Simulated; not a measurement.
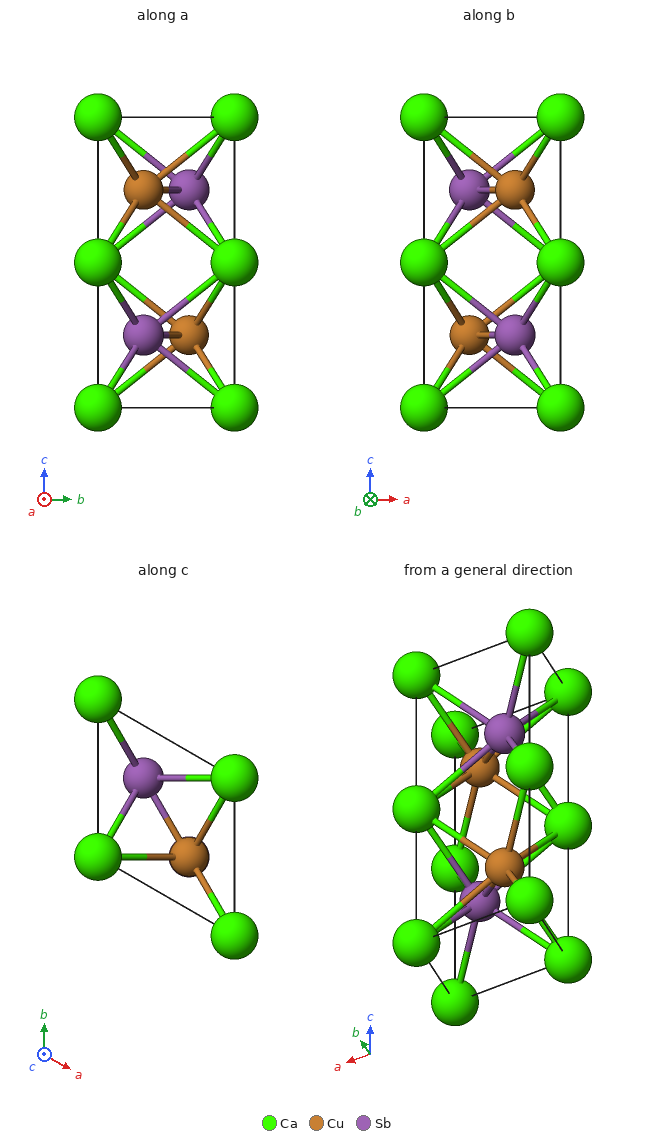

View along the a axis, along the b axis, along the c axis and from a general direction, drawn as a ball-and-stick model. The wireframe shows the conventional unit cell.

What composition does the cell have?

Answer. CaCuSb. The cell holds 2 Ca, 2 Cu, 2 Sb, counting shared atoms by their share.

What kind of lattice is this?

Answer. Primitive hexagonal.

State the space group and its number.

Answer. P6_3/mmc (No. 194), with Ca on 2a, Cu on 2c and Sb on 2d.

Which prototype does it follow?

Answer. ZrBeSi type.

In how many dimensions do the bonds extend?

Answer. With all bonds counted the structure is a three-dimensional framework. Leaving out the bonds to Ca, what remains is CuSb layers parallel to (001).

Source of the structure: a structure as deposited in the Crystallography Open Database. Earlier steps of the study may have refined or changed the cell and positions. It was run through an electronic-structure code as a DFT input.

At this level of theory the cell isn't at rest (stretched, at -5 GPa), so its distances can differ from those at equilibrium, the more so the softer the solid.

The LDA single point behind this (6 atoms in its input) needed 2.5 min on one thread of Arm Neoverse V2. The command was `dft run input.yaml --threads 1 --pin off --max-ram 2560MiB --backend cpu --events-out ev --progress --plain --runs-dir out`. The host was shared with other jobs. The program was a development build.
